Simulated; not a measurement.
System: CuAu₃, space group Pm-3m (No. 221).

Structure:
```cif
data_structure
_symmetry_space_group_name_H-M 'P 1'
_symmetry_Int_Tables_number 1
_cell_length_a 3.9800
_cell_length_b 3.9800
_cell_length_c 3.9800
_cell_angle_alpha 90.000
_cell_angle_beta 90.000
_cell_angle_gamma 90.000
_cell_volume 63.04
loop_
_atom_site_label
_atom_site_type_symbol
_atom_site_fract_x
_atom_site_fract_y
_atom_site_fract_z
_atom_site_occupancy
Au1 Au 0.50000 0.50000 0.00000 1
Au2 Au 0.50000 0.00000 0.50000 1
Au3 Au 0.00000 0.50000 0.50000 1
Cu1 Cu 0.00000 0.00000 0.00000 1
```

How it was computed, with an electronic-structure code: all-electron LAPW DFT, no spin polarisation; energies at scaled volumes of the given cell, shape and fractions fixed, counted from the fit's minimum, third-order Birch-Murnaghan fit. Level: PBEsol.

```csv
setting,value
k mesh,7×7×7
occupations,Fermi–Dirac
smearing width,0.05 eV
potentials,"all electron LAPW, scalar relativistic"
program settings,basis error eV/atom 0.001
```

Predict the energy and pressure against volume. The volume takes the values 14.82, 15.13, 15.45, 15.76, 16.08, 16.39, 16.71 Å³/atom.

A third-order Birch–Murnaghan fit gives V0 = 15.67 Å³/atom, B0 = 175 GPa and B′ = 5.7. The energy is 28.75 meV/atom at volume 14.82 Å³/atom and 32.43 meV/atom at 16.71 Å³/atom; the lowest computed point is at volume 15.76 Å³/atom (0.28 meV/atom). The pressure falls from 11.47 GPa at volume 14.82 Å³/atom to −9.31 GPa at 16.71 Å³/atom, and changes sign near 15.67 Å³/atom.

```csv
volume (Å³/atom),energy (meV/atom),pressure (GPa)
14.82,28.75,11.47
15.13,10.93,6.76
15.45,1.80,2.62
15.76,0.28,-1.00
16.08,5.43,-4.16
16.39,16.40,-6.92
16.71,32.43,-9.31
```

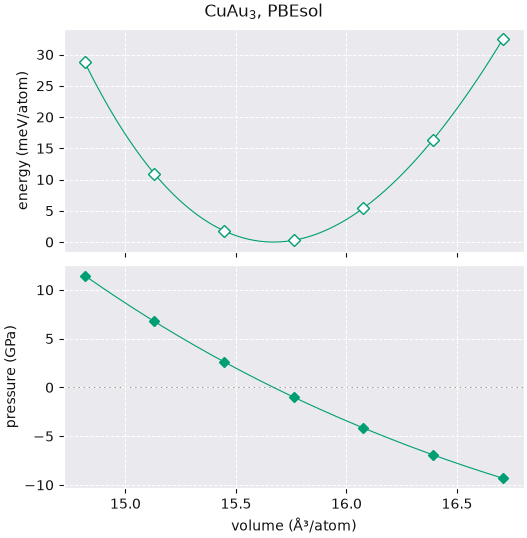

Note: spin-orbit coupling left out, heavy elements.

Run time: the PBEsol equation of state behind this (4 atoms in its input) needed 2.7 min (wall time) on 2 threads of Intel Xeon Platinum 8259CL (Skylake/Cascade Lake). The host was shared with other jobs. The program was a development build.
